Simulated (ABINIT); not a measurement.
SrN2

```xyz
6
Lattice="-3.8110 3.8110 0.0000 3.8110 3.8110 0.0000 1.9055 -1.9055 -3.1450" Properties=species:S:1:pos:R:3 pbc="T T T"
Sr   -0.0111    0.0111   -0.0311
Sr   -0.0111    3.8221   -0.0311
N     1.8945    1.9132   -0.6471
N     1.8945    5.7242   -0.6471
N    -0.0009    3.8033   -2.5674
N     3.8101    3.8033   -2.5674
```

Space group P1; a cell that goes back to a database of computed crystals (as listed there, or changed since), not necessarily the ambient phase; not relaxed (largest force 1.7 eV/Å); computed pressure about 3 GPa in this cell.

Theory: Kohn-Sham DFT of a periodic cell, PBE, JTH PAW PBE v2.0 in ABINIT 10.8.3.

> Predict the valence pseudo-density between the atoms.

N–N (1.22 Å): the density is about 3.4 e/Å³ at the midpoint.
Sr–N (2.54 Å): ρ at the midpoint is about 0.23 e/Å³.
Sr–N (2.74 Å): ρ is about 0.16 e/Å³ halfway.
Sr–N (2.77 Å): the density is about 0.15 e/Å³ at the midpoint.

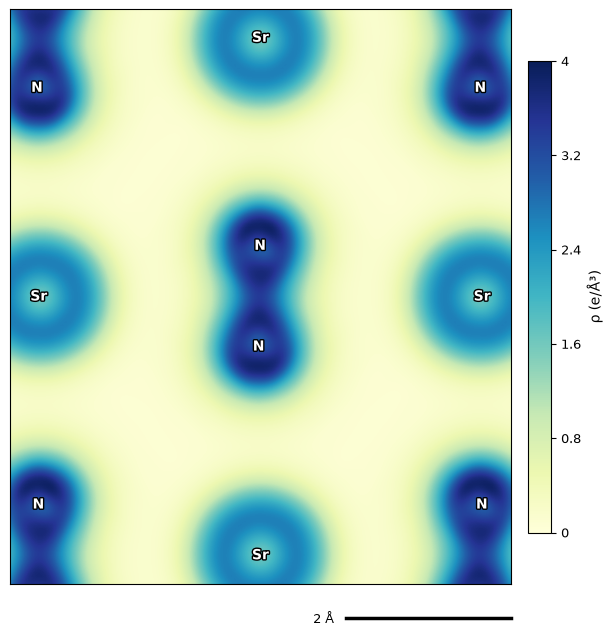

Computed valence pseudo-density on the (010) plane of the standardised cell. 

Core electrons are frozen (PAW), and the valence fields are smoothed inside the atomic spheres.

The PBE single point behind this (3 atoms in its input) took 8.3 min on one thread of Arm Neoverse V1. The command was `abinit run.abi > log 2>&1`. The host was shared with other jobs, which can slow a run.
